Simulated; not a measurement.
System: AlCu3.

```cif
data_structure
_symmetry_space_group_name_H-M 'P 1'
_symmetry_Int_Tables_number 1
_cell_length_a 5.0805
_cell_length_b 5.0805
_cell_length_c 4.1298
_cell_angle_alpha 90.000
_cell_angle_beta 90.000
_cell_angle_gamma 120.000
_cell_volume 92.31
loop_
_atom_site_label
_atom_site_type_symbol
_atom_site_fract_x
_atom_site_fract_y
_atom_site_fract_z
_atom_site_occupancy
Al1 Al 0.66667 0.33333 0.25000 1
Al2 Al 0.33333 0.66667 0.75000 1
Cu1 Cu 0.33036 0.16518 0.75000 1
Cu2 Cu 0.83482 0.16518 0.75000 1
Cu3 Cu 0.83482 0.66964 0.75000 1
Cu4 Cu 0.66964 0.83482 0.25000 1
Cu5 Cu 0.16518 0.83482 0.25000 1
Cu6 Cu 0.16518 0.33036 0.25000 1
```

Space group P6₃/mmc; a cell that goes back to a database of computed crystals (as listed there, or changed since), not necessarily the ambient phase; computed without spin polarisation.

The calculation used DFT LDA, scalar-relativistic, plane waves, PAW.

Predict the valence pseudo-density and electron localisation function between the atoms.

Cu–Cu (2.52 Å): ρ at the midpoint is about 0.32 e/Å³; the ELF is about 0.25 at the midpoint: no shared electron pair shows on this line.
Al–Cu (2.54 Å): ρ is about 0.29 e/Å³ halfway, with its minimum of 0.23 e/Å³ about 1.0 Å from Al; the ELF is about 0.40 at the midpoint.
Cu–Cu (2.56 Å): ρ is about 0.32 e/Å³ halfway; the ELF is about 0.25 at the midpoint (no shared electron pair shows on this line).

Metal or insulator at this level of theory?

It is metallic or semimetallic at this level of theory: no gap opens.

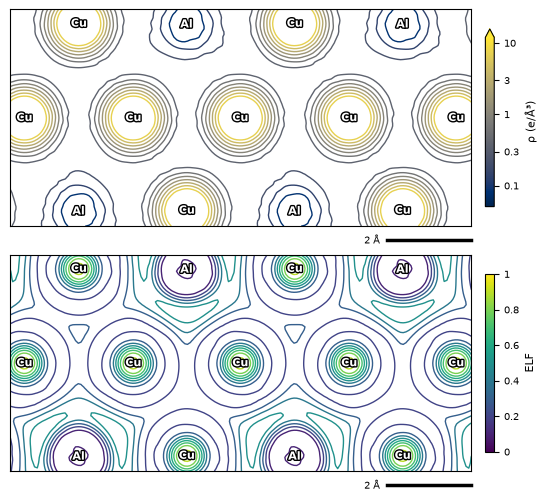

Computed valence pseudo-density and electron localisation function on the (001) plane of the conventional cell, in this order. 

In a PAW calculation such maps are meaningful between the atoms, not at the nuclei.

Run time: a run of the LDA cell relaxation behind this (8 atoms in its input) needed 1.9 min of wall time on 2 threads of Intel Xeon Platinum 8259CL (Skylake/Cascade Lake), with a peak memory of 0.8 GiB. Launch command: `dft run input.yaml --threads 2 --pin off --max-ram 6144MiB --backend cpu --events-out ev --progress --plain --runs-dir out`. The host was shared with other jobs. The program was a development build.
